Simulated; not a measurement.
# LiPd: relaxation and properties

Aim: for LiPd, find the equilibrium cell and compute bands, density of states and charges.

Method: DFT PBE, scalar-relativistic, plane waves, PAW.

### Step 1. The starting structure

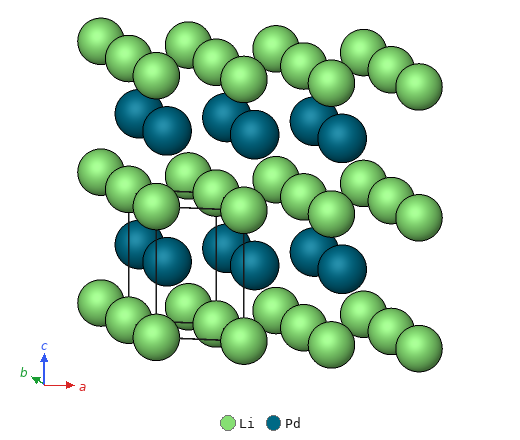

Start, viewed slightly off an axis; lithium green, palladium blue. 3×2×2 cells are drawn. Atoms on the faces are drawn again on the opposite ones.

Structure file:

```
CELL_PARAMETERS angstrom
2.76730 0.00000 0.00000
-1.38365 2.39655 0.00000
0.00000 0.00000 4.13060
ATOMIC_POSITIONS crystal
Li 0.00000 0.00000 0.00000
Pd 0.33333 0.66667 0.50000
```

The structure comes from the Crystallography Open Database.

### Step 2. A first look at the start

Input file input.yaml:

```yaml
crystal:
  lattice:
    - [2.7673, 0.0, 0.0]
    - [-1.38365, 2.3965520999, 0.0]
    - [0.0, 0.0, 4.1306]
  atoms:
    - { symbol: Li, position: [0.0, 0.0, 0.0] }
    - { symbol: Pd, position: [0.3333333333, 0.6666666667, 0.5] }
basis:
  ecutwfc: 420
kpoints:
  mp_grid: { grid: [9, 9, 4] }
hamiltonian:
  xc: pbe
scf:
  occupations: { method: gaussian, width: 0.1 }
output:
  forces: true
  stress: true
  eigenvalues: true
```

Started as:

```bash
dft run input.yaml --threads 1 --pin off --max-ram 2560MiB --backend cpu --events-out ev --progress --plain --runs-dir out
```

The program printed, cut to the lines that bear on the results:

```text
[...]
SCF converged after 6 iterations
Free energy (F): -7178.431504 eV
[...]
E sigma→0 (E₀):  -7178.429932 eV
Entropy (-TS):   -0.003144 eV (-1.572 meV/atom)
Fermi energy:    11.940192 eV
[...]
--- Forces (eV/Å), atoms counted from 1 ---
  atom   1  Li    -0.00000000    -0.00000000     0.00000000
  atom   2  Pd     0.00000000     0.00000000     0.00000000
[...]
--- Stress (GPa, compression-positive) ---
        2.846640       0.000000      -0.000000
        0.000000       2.846640      -0.000000
       -0.000000      -0.000000       2.448025
  P = ⅓ Tr σ = 2.7138 GPa (27.138 kbar)
--- Band table (eV; the first three rows and the last of 36) ---
  k-point 0: bands = ["-72.1242", "-37.8494", "-37.7070", "-37.7070", "-33.6856", "6.0124", "8.0483", "9.3881", "9.3881", "10.8770", "10.8770", "13.1952", "19.6553", "28.3695", "28.3695"]
[...]
```

It took 1.6 s on 1 thread of an Arm CPU, shared host; peak memory 0.27 GiB.

From the probe: pressure 2.7 GPa, largest force 0.00 eV/Å, gap on this mesh none (metal). The gap decides the next run's mesh: 18×18×10 points.

### Step 3. Full relaxation

Edit input.yaml of step 2 so:

```diff
@@ -11,3 +11,3 @@
 kpoints:
-  mp_grid: { grid: [9, 9, 4] }
+  mp_grid: { grid: [18, 18, 10] }
 hamiltonian:
@@ -20 +20,6 @@
   eigenvalues: true
+relax:
+  adjacent_minimum: "off"
+  f_tol: 0.005
+  max_steps: 80
+  cell: { stress_tol: 0.05 }
```

Started as:

```bash
dft run input.yaml --threads 1 --pin off --max-ram 2560MiB --backend cpu --events-out ev --progress --plain --runs-dir out
```

The program printed:

```text
Warning: RAYON_NUM_THREADS=1 ignored (pool sized by the plan → 1); use --threads N
Engine: dft, aarch64-unknown-linux-gnu
Pseudopotentials: kind: paw
Pseudopotential: Li, paw, valence charge 3, recommended cutoff 420 eV (normal), Li.paw
Pseudopotential: Pd, paw, valence charge 18, recommended cutoff 420 eV (normal), Pd.paw
Functional definition: PBE
  parameter kappa = 0.804
  parameter beta = 0.06672455060314922
  exchange = pbe_x(kappa = kappa, mu = beta*pi^2/3)
  correlation = pbe_c(beta = beta)
Crystal: 2 atoms, lattice volume = 27.394 Å³
Basis set: ecut = 420 eV, 553 PW (Γ), exchange–correlation on 40×40×60 points (8 copies of the dense FFT grid, shifted against one another)
Bands: 15, of which v1, the nominal top of the filled ones, is band 11 counted from 1 (10 counted from 0)
Symmetry: 12 space group operations
Space group: P-6m2 (ITA 187), of the structure as read, at distance tolerance 3.0e-5 Å
k-points: 222 of 3240 (time reversal used)
Non-local potential: Li, projectors of the file, l = 0: 3, l = 1: 2, l = 2: 1
Non-local potential: Pd, projectors of the file, l = 0: 2, l = 1: 2, l = 2: 2, l = 3: 1
PAW form: soft (Blöchl's): semilocal exchange-correlation on the pseudo side does not see the compensation charge
PAW one-centre angular grid: Li, 110 points (default); XC on 64 Gauss nodes
PAW one-centre angular grid: Pd, 590 points (default); XC on 64 Gauss nodes
Initial density: superposition of atomic densities (neutral atoms: chi_scale 0, normalization atom), corrected by the library's trained network
Initial wavefunctions: pseudopotential atomic-orbital guess
Functional: x = pbe(κ = 0.804, μ = 0.2195149727645171), c = pbe(β = 0.06672455060314922)
SCF iter   1: F=—  HF=-7178.408990 eV  |F-HF|=—  |Δ(HF+E_count)|=         —  Δρ=2.71e-3  dr2=1.70e-3  ethr=1.77e-3  ⟨swp⟩=5.1  Hψ=17599  notcnv=0
preconditioner: auto → none  [metal: Δε(μ)=0.000 eV  Ē_g=10.356 eV  σ=0.100 eV  W_gap=0.00  n_scr=2 (ndim 8)  ℏωp=23.5 eV  f_vac=0.000  D(μ)=0.90/eV (n_scr^D=2)  sad-step TF]
SCF iter   2: F=—  HF=-7178.409025 eV  |F-HF|=—  |Δ(HF+E_count)|=   3.54e-5  Δρ=1.52e-3  dr2=6.67e-4  ethr=8.10e-6  ⟨swp⟩=1.1  Hψ=5178  notcnv=0
SCF iter   3: F=—  HF=-7178.409015 eV  |F-HF|=—  |Δ(HF+E_count)|=   9.76e-6  Δρ=3.65e-4  dr2=4.81e-5  ethr=3.18e-6  ⟨swp⟩=1.0  Hψ=3234  notcnv=0
SCF iter   4: F=—  HF=-7178.409017 eV  |F-HF|=—  |Δ(HF+E_count)|=   1.62e-6  Δρ=8.32e-5  dr2=5.88e-7  ethr=2.29e-7  ⟨swp⟩=2.2  Hψ=4328  notcnv=0
iter 5 did not close the SCF: its close was put off for the readings that it lacked (scf_convergence_deferred on its scf_iter line)
SCF iter   5: F=-7178.409017 eV  HF=-7178.409017 eV  |F-HF|=1.64e-8  |Δ(HF+E_count)|=   3.92e-7  Δρ=1.34e-5  dr2=2.10e-8  ethr=2.80e-9  ⟨swp⟩=2.2  Hψ=5409  notcnv=0
SCF iter   6: F=-7178.409017 eV  HF=-7178.409017 eV  |F-HF|=3.85e-10  |Δ(HF+E_count)|=   6.08e-9  Δρ=2.40e-6  dr2=9.01e-10  ethr=9.98e-11  ⟨swp⟩=3.2  Hψ=11487  notcnv=0
SCF 1 converged in 6 iterations: F = -7178.409017 eV  dr2 = 9.01e-10
relax step   1: F+E_penalty+E_count = -7178.40901739 eV  Δ(F+E_penalty+E_count) = +0.000e0 eV  max|allowed force component| = 1.041e-17 eV/Å  Δτ_max = 0.0000 Å  P = +2.686 GPa  Ω = 27.394 Å³  (6 SCF iters, dr2 threshold 1.00e-7 eV, accepted)
Crystal: 2 atoms, lattice volume = 28.388 Å³
Basis set: ecut = 420 eV, 577 PW (Γ), exchange–correlation on 40×40×60 points (8 copies of the dense FFT grid, shifted against one another)
Initial density: handed on by an earlier stage of this run
Initial wavefunctions: those handed on with the density
iter 1 solved again at ethr=1.40e-4 eV; its pass at ethr=3.10e-3 eV (dr2=2.94e-2 eV) is discarded
SCF iter   1: F=—  HF=-7178.421019 eV  |F-HF|=—  |Δ(HF+E_count)|=         —  Δρ=7.67e-3  dr2=3.05e-2  ethr=1.40e-4  ⟨swp⟩=1.0  Hψ=20953  notcnv=0
preconditioner: auto → none  [metal: Δε(μ)=0.020 eV  Ē_g=10.126 eV  σ=0.100 eV  W_gap=0.11  n_scr=8 (ndim 8)  ℏωp=23.1 eV  f_vac=0.000  D(μ)=0.81/eV (n_scr^D=2)]
SCF iter   2: F=—  HF=-7178.415936 eV  |F-HF|=—  |Δ(HF+E_count)|=   5.08e-3  Δρ=2.55e-3  dr2=3.64e-3  ethr=1.40e-4  ⟨swp⟩=1.0  Hψ=3330  notcnv=0
SCF iter   3: F=—  HF=-7178.415217 eV  |F-HF|=—  |Δ(HF+E_count)|=   7.19e-4  Δρ=5.57e-4  dr2=1.32e-4  ethr=1.73e-5  ⟨swp⟩=1.1  Hψ=3357  notcnv=0
SCF iter   4: F=—  HF=-7178.415221 eV  |F-HF|=—  |Δ(HF+E_count)|=   3.94e-6  Δρ=1.05e-4  dr2=1.46e-6  ethr=6.29e-7  ⟨swp⟩=2.2  Hψ=4296  notcnv=0
iter 5 did not close the SCF: its close was put off for the readings that it lacked (scf_convergence_deferred on its scf_iter line)
SCF iter   5: F=-7178.415221 eV  HF=-7178.415221 eV  |F-HF|=1.87e-8  |Δ(HF+E_count)|=   6.01e-7  Δρ=2.27e-5  dr2=7.70e-8  ethr=6.94e-9  ⟨swp⟩=2.4  Hψ=5433  notcnv=0
SCF iter   6: F=-7178.415221 eV  HF=-7178.415221 eV  |F-HF|=6.35e-10  |Δ(HF+E_count)|=   4.41e-8  Δρ=2.18e-6  dr2=4.70e-10  ethr=3.66e-10  ⟨swp⟩=2.1  Hψ=11443  notcnv=0
the search or the solves at the SCF's close seem to have found levels that the self-consistency loop had missed (the run counts 1). By its estimate they hold under 1e-12 electrons; where the run keeps them, the occupations were computed again with them
SCF 2 converged in 6 iterations: F = -7178.415221 eV  dr2 = 4.70e-10
relax step   2: F+E_penalty+E_count = -7178.41522131 eV  Δ(F+E_penalty+E_count) = -6.204e-3 eV  max|allowed force component| = 4.163e-17 eV/Å  Δτ_max = 0.0000 Å  P = -0.541 GPa  Ω = 28.388 Å³  energy of the carried Pulay correction = -2.172e-4 eV  (6 SCF iters, dr2 threshold 2.00e-7 eV, accepted)
Crystal: 2 atoms, lattice volume = 28.228 Å³
iter 1 solved again at ethr=4.69e-6 eV; its pass at ethr=3.10e-3 eV (dr2=9.85e-4 eV) is discarded
SCF iter   1: F=—  HF=-7178.415985 eV  |F-HF|=—  |Δ(HF+E_count)|=         —  Δρ=1.35e-3  dr2=8.72e-4  ethr=4.69e-6  ⟨swp⟩=2.3  Hψ=20114  notcnv=0
preconditioner: auto → none  [metal: Δε(μ)=0.004 eV  Ē_g=10.080 eV  σ=0.100 eV  W_gap=0.02  n_scr=8 (ndim 8)  ℏωp=23.2 eV  f_vac=0.000  D(μ)=0.91/eV (n_scr^D=2)]
SCF iter   2: F=—  HF=-7178.415848 eV  |F-HF|=—  |Δ(HF+E_count)|=   1.37e-4  Δρ=4.29e-4  dr2=8.95e-5  ethr=4.15e-6  ⟨swp⟩=1.0  Hψ=3330  notcnv=0
SCF iter   3: F=—  HF=-7178.415843 eV  |F-HF|=—  |Δ(HF+E_count)|=   5.45e-6  Δρ=1.60e-4  dr2=9.82e-6  ethr=4.26e-7  ⟨swp⟩=1.0  Hψ=3332  notcnv=0
iter 4 did not close the SCF: its close was put off for the readings that it lacked (scf_convergence_deferred on its scf_iter line)
SCF iter   4: F=-7178.415841 eV  HF=-7178.415841 eV  |F-HF|=1.07e-9  |Δ(HF+E_count)|=   1.56e-6  Δρ=2.66e-5  dr2=1.02e-7  ethr=4.68e-8  ⟨swp⟩=2.2  Hψ=4602  notcnv=0
iter 5 did not close the SCF: its close was put off for the readings that it lacked (scf_convergence_deferred on its scf_iter line)
SCF iter   5: F=-7178.415841 eV  HF=-7178.415841 eV  |F-HF|=9.83e-10  |Δ(HF+E_count)|=   6.55e-9  Δρ=5.58e-6  dr2=3.41e-9  ethr=4.83e-10  ⟨swp⟩=2.1  Hψ=5514  notcnv=0
SCF iter   6: F=-7178.415841 eV  HF=-7178.415841 eV  |F-HF|=2.14e-10  |Δ(HF+E_count)|=   1.80e-9  Δρ=8.00e-7  dr2=2.69e-10  ethr=1.63e-11  ⟨swp⟩=1.4  Hψ=9048  notcnv=0
SCF 3 converged in 6 iterations: F = -7178.415841 eV  dr2 = 2.69e-10
relax step   3: F+E_penalty+E_count = -7178.41584130 eV  Δ(F+E_penalty+E_count) = -6.200e-4 eV  max|allowed force component| = 4.077e-17 eV/Å  Δτ_max = 0.0000 Å  P = -0.017 GPa  Ω = 28.228 Å³  energy of the carried Pulay correction = -1.813e-4 eV  (6 SCF iters, dr2 threshold 2.00e-7 eV, accepted)
Crystal: 2 atoms, lattice volume = 28.224 Å³
iter 1 solved again at ethr=3.35e-8 eV; its pass at ethr=3.10e-3 eV (dr2=7.04e-6 eV) is discarded
SCF iter   1: F=—  HF=-7178.415846 eV  |F-HF|=—  |Δ(HF+E_count)|=         —  Δρ=9.67e-5  dr2=2.37e-6  ethr=3.35e-8  ⟨swp⟩=2.0  Hψ=19803  notcnv=0
preconditioner: auto → none  [metal: Δε(μ)=0.012 eV  Ē_g=10.092 eV  σ=0.100 eV  W_gap=0.07  n_scr=8 (ndim 8)  ℏωp=23.2 eV  f_vac=0.000  D(μ)=0.91/eV (n_scr^D=2)]
SCF iter   2: F=—  HF=-7178.415859 eV  |F-HF|=—  |Δ(HF+E_count)|=   1.29e-5  Δρ=3.59e-5  dr2=1.94e-7  ethr=1.13e-8  ⟨swp⟩=1.3  Hψ=3761  notcnv=0
iter 3 did not close the SCF: its close was put off for the readings that it lacked (scf_convergence_deferred on its scf_iter line)
SCF iter   3: F=-7178.415859 eV  HF=-7178.415859 eV  |F-HF|=6.90e-9  |Δ(HF+E_count)|=  1.41e-10  Δρ=1.00e-5  dr2=1.93e-8  ethr=9.22e-10  ⟨swp⟩=1.6  Hψ=4108  notcnv=0
iter 4 did not close the SCF: its close was put off for the readings that it lacked (scf_convergence_deferred on its scf_iter line)
SCF iter   4: F=-7178.415859 eV  HF=-7178.415859 eV  |F-HF|=5.46e-11  |Δ(HF+E_count)|=  7.07e-10  Δρ=1.51e-6  dr2=2.59e-10  ethr=9.18e-11  ⟨swp⟩=2.6  Hψ=4782  notcnv=0
iter 5 did not close the SCF: its close was put off for the readings that it lacked (scf_convergence_deferred on its scf_iter line)
SCF iter   5: F=-7178.415859 eV  HF=-7178.415859 eV  |F-HF|=5.46e-12  |Δ(HF+E_count)|=  6.37e-11  Δρ=2.34e-7  dr2=6.36e-12  ethr=1.23e-12  ⟨swp⟩=2.8  Hψ=5898  notcnv=0
SCF iter   6: F=-7178.415859 eV  HF=-7178.415859 eV  |F-HF|=3.64e-12  |Δ(HF+E_count)|=  3.64e-12  Δρ=4.58e-8  dr2=4.70e-13  ethr=1.00e-12  ⟨swp⟩=1.0  Hψ=7548  notcnv=0
SCF 4 converged in 6 iterations: F = -7178.415859 eV  dr2 = 4.70e-13
relax step   4: F+E_penalty+E_count = -7178.41585863 eV  Δ(F+E_penalty+E_count) = -1.733e-5 eV  max|allowed force component| = 3.527e-17 eV/Å  Δτ_max = 0.0000 Å  P = +0.015 GPa  Ω = 28.224 Å³  energy of the carried Pulay correction = -1.799e-4 eV  (6 SCF iters, dr2 threshold 2.66e-8 eV, accepted)
Initial wavefunctions: pseudopotential atomic-orbital guess (no wavefunctions were taken with the density)
iter 1 solved again at ethr=1.42e-8 eV; its pass at ethr=3.10e-3 eV (dr2=2.98e-6 eV) is discarded
SCF iter   1: F=—  HF=-7178.415892 eV  |F-HF|=—  |Δ(HF+E_count)|=         —  Δρ=2.47e-4  dr2=4.55e-7  ethr=1.42e-8  ⟨swp⟩=3.0  Hψ=24939  notcnv=0
preconditioner: auto → none  [metal: Δε(μ)=0.012 eV  Ē_g=10.093 eV  σ=0.100 eV  W_gap=0.07  n_scr=8 (ndim 8)  ℏωp=23.2 eV  f_vac=0.000  D(μ)=0.91/eV (n_scr^D=2)]
SCF iter   2: F=—  HF=-7178.415987 eV  |F-HF|=—  |Δ(HF+E_count)|=   9.54e-5  Δρ=1.23e-4  dr2=1.05e-7  ethr=2.17e-9  ⟨swp⟩=2.2  Hψ=4452  notcnv=0
SCF iter   3: F=—  HF=-7178.416014 eV  |F-HF|=—  |Δ(HF+E_count)|=   2.68e-5  Δρ=8.12e-6  dr2=1.57e-9  ethr=4.99e-10  ⟨swp⟩=2.4  Hψ=4586  notcnv=0
SCF iter   4: F=—  HF=-7178.416014 eV  |F-HF|=—  |Δ(HF+E_count)|=   1.09e-7  Δρ=1.07e-6  dr2=5.15e-11  ethr=7.46e-12  ⟨swp⟩=2.1  Hψ=5241  notcnv=0
iter 5 did not close the SCF: its close was put off for the readings that it lacked (scf_convergence_deferred on its scf_iter line)
SCF iter   5: F=-7178.416014 eV  HF=-7178.416014 eV  |F-HF|=1.18e-11  |Δ(HF+E_count)|=   1.32e-9  Δρ=2.53e-7  dr2=1.49e-11  ethr=1.00e-12  ⟨swp⟩=2.0  Hψ=4593  notcnv=0
SCF iter   6: F=-7178.416014 eV  HF=-7178.416014 eV  |F-HF|=9.09e-13  |Δ(HF+E_count)|=  2.18e-11  Δρ=5.45e-8  dr2=1.12e-12  ethr=1.00e-12  ⟨swp⟩=3.1  Hψ=12281  notcnv=0
SCF 5 converged in 6 iterations: F = -7178.416014 eV  dr2 = 1.12e-12
relax step   5: F+E_penalty+E_count = -7178.41601429 eV  Δ(F+E_penalty+E_count) = -1.557e-4 eV  max|allowed force component| = 3.816e-17 eV/Å  Δτ_max = 0.0000 Å  P = +0.006 GPa  Ω = 28.224 Å³  stress off target by 2.19e-2 GPa  SCF on the basis re-selected at this cell (its energy is not comparable with the rows above)  (6 SCF iters)
basis re-selected at this cell: Δ(F+E_penalty+E_count) = -1.557e-4 eV, ΔP = -0.009 GPa vs the last step (what re-selecting the basis moved, of the pressure what is left beyond the Pulay correction that the steps carried, after the strain that the cell walked since its last selection, with what the two solves' SCF thresholds leave and, on support functions, any second-order correction that the steps lacked; it is no measure of the basis error at this ecutwfc). This SCF's stress stands 2.19e-2 GPa from its target on what of the cell is left free (relax.cell.stress_tol is 5.00e-2 GPa) and its largest allowed force component is 3.82e-17 eV/Å (relax.f_tol is 5.00e-3 eV/Å): within both
SCF converged after 6 iterations
Free energy (F): -7178.416014 eV
Harris-Foulkes:  -7178.416014 eV  (|F-HF|=9.09e-13)
Internal energy: -7178.411478 eV  (E = F + TS)
E sigma→0 (E₀):  -7178.413746 eV
Entropy (-TS):   -0.004536 eV (-2.268 meV/atom)
Fermi energy:    11.421023 eV
--- Per-component energies (eV) ---
  E_band       = -344.871872
  E_kinetic    = 537.736849
  E_local      = -2746.960841  (includes V_loc(G=0)·N_el)
  E_nonlocal   = 183.608795
  E_hartree    = 1124.936433
  E_xc         = -179.903394
  E_vxc        = -226.046255  (∫ρ·V_xc dr)
  E_paw        = -3771.686702  (= ΣΔE_a)
  E_vpaw       = -343.083555  (= ΣTr[D̂ρ^β])
  E_aug_tail   = 0.000201  (compensation charges beyond the density's cutoff)
  E_ewald      = -2326.142821
  E_smearing   = -0.004536  (= −TS)
  E_closure    = -0.000000  (closes the sum)
  Σ components = -7178.416014   (vs F -7178.416014, Δ=0.00e0)
--- Forces (eV/Å), atoms counted from 1 ---
  atom   1  Li    -0.00000000    -0.00000000    -0.00000000
  atom   2  Pd     0.00000000     0.00000000     0.00000000
  max |Σ_I F_I| component: 3.47e-17 eV/Å
--- Stress (GPa, compression-positive) ---
       -0.001685       0.000000       0.000000
        0.000000      -0.001685       0.000000
        0.000000       0.000000       0.021879
  P = ⅓ Tr σ = 0.0062 GPa (0.062 kbar)
--- Band table (eV; the first three rows and the last of 222) ---
  k-point 0: bands = ["-72.5572", "-38.2763", "-38.1580", "-38.1580", "-34.1762", "5.6786", "7.6965", "8.9856", "8.9856", "10.3912", "10.3912", "12.7756", "19.0099", "27.5635", "27.5635"]
  k-point 1: bands = ["-72.5572", "-38.2767", "-38.1580", "-38.1580", "-34.1758", "5.7204", "7.7356", "8.9869", "8.9869", "10.3862", "10.3862", "12.4613", "19.4424", "27.5761", "27.5761"]
  k-point 2: bands = ["-72.5572", "-38.2777", "-38.1580", "-38.1580", "-34.1747", "5.8305", "7.8653", "8.9905", "8.9905", "10.3734", "10.3734", "11.7134", "20.5421", "27.5920", "27.5920"]
  k-point 221: bands = ["-72.5245", "-38.3433", "-38.3422", "-38.2388", "-34.1377", "8.2752", "8.6138", "8.6890", "8.9081", "9.8633", "14.4316", "16.9281", "17.4509", "18.4883", "18.7248"]
--- Relaxed structure (4 steps of the walk, 4 accepted, 1 SCFs on fresh bases) ---
  F+E_penalty+E_count = -7178.41601429 eV   max|allowed force component| = 3.816e-17 eV/Å   (the final SCF, on the basis selected at the relaxed cell)
  cell:  # Å, volume = 28.2238 Å³
    - [2.798232099224763, 3.434152875462765e-18, 2.5930410832173297e-33]
    - [-1.3991160496123816, 2.4233400836137027, 8.980816492614674e-34]
    - [3.870493079290694e-33, 3.782527327488633e-33, 4.162147872204575]
  atoms:
    - { symbol: Li, position: [-1.5407439555097887e-33, -2.7755575615628914e-17, 0.0] }
    - { symbol: Pd, position: [0.3333333333333333, 0.6666666666666666, 0.5] }
```

It took 50 s on 1 thread of an Arm CPU, shared host; peak memory 0.39 GiB.

The steps of the relaxation:

| step | E - E(step 1) (eV/cell) | largest force component (eV/Å) | pressure (GPa) | volume (Å³) |
| --- | --- | --- | --- | --- |
| 1 | 0.0000 | 0.0000 | 2.69 | 27.39 |
| 2 | -0.0062 | 0.0000 | -0.54 | 28.39 |
| 3 | -0.0068 | 0.0000 | -0.02 | 28.23 |
| 4 | -0.0068 | 0.0000 | 0.02 | 28.22 |
| 5 | -0.0070 | 0.0000 | 0.01 | 28.22 |

Step 1 is the start. Step 5 repeats the geometry before it on a plane-wave basis chosen anew for that cell, so its energy need not be comparable with the rows above.

|  | before | after | change |
| --- | --- | --- | --- |
| a (Å) | 2.767 | 2.798 | +1.1 % |
| b (Å) | 2.767 | 2.798 | +1.1 % |
| c (Å) | 4.131 | 4.162 | +0.8 % |
| volume (Å³/atom) | 13.70 | 14.11 | +3.0 % |
| shortest distance (Å) | 2.611 | 2.635 | +0.9 % |
| space group (0.01 Å) | P-6m2 | P-6m2 | same |

Forces and stress were held to the start's 12 operations: a distortion of lower symmetry was not tested.

[end of part 1 of 2]
